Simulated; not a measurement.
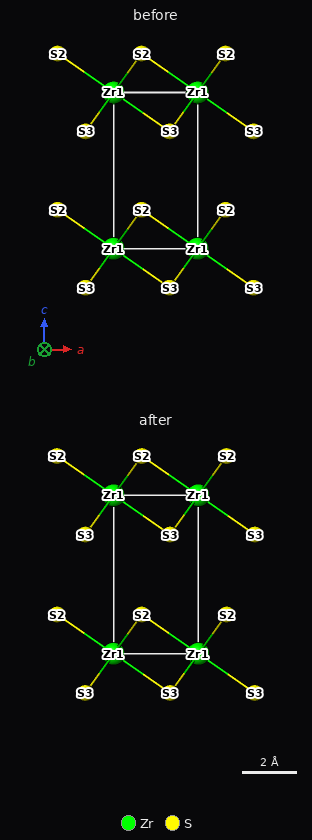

The structure of a crystal of ZrS$_{2}$ (set up in P-3m1) before (top) and after (bottom) a relaxation, at one scale.

Style: ball-and-stick. Shown: the cell of the calculation, along the b axis.

The start goes back to a measured structure.

Computed with an electronic-structure code, DFT, PAW plane waves, PBEsol. Set-up: plane-wave cutoff 420 eV; k-point mesh 9 × 9 × 5; occupations fermi dirac; smearing width 0.1 eV; no spin polarisation; cell and atoms relaxed; force threshold 0.03 eV/Å; at most 80 steps.

> Summarise the run.

Over 3 accepted moves (4 points after the start) the energy falls by 5.0 meV per atom. The largest force component goes from 0.3 to 0.0069 eV/Å. The pressure goes from 2.76 to 0.03 GPa. The SCF was repeated once at an unchanged geometry on a basis and grid sized afresh for the cell, which shifted the energy by 0.1 meV per atom at most. The largest moves relative to the cell, 0.009 Å, are those of S2 and S3. S3 goes along +c. Zr stays in place. The volume changes by +3.3 %, with a = b 3.593 → 3.626 Å (+0.9 %), c 5.791 → 5.872 Å (+1.4 %). Some distances before and after: Zr1–S2 2.527 → 2.549 Å. The space group stays P-3m1 (No. 164). Cost: 21 s on 2 threads of Arm Neoverse V1, with other jobs on the host, peak memory 0.38 GiB.
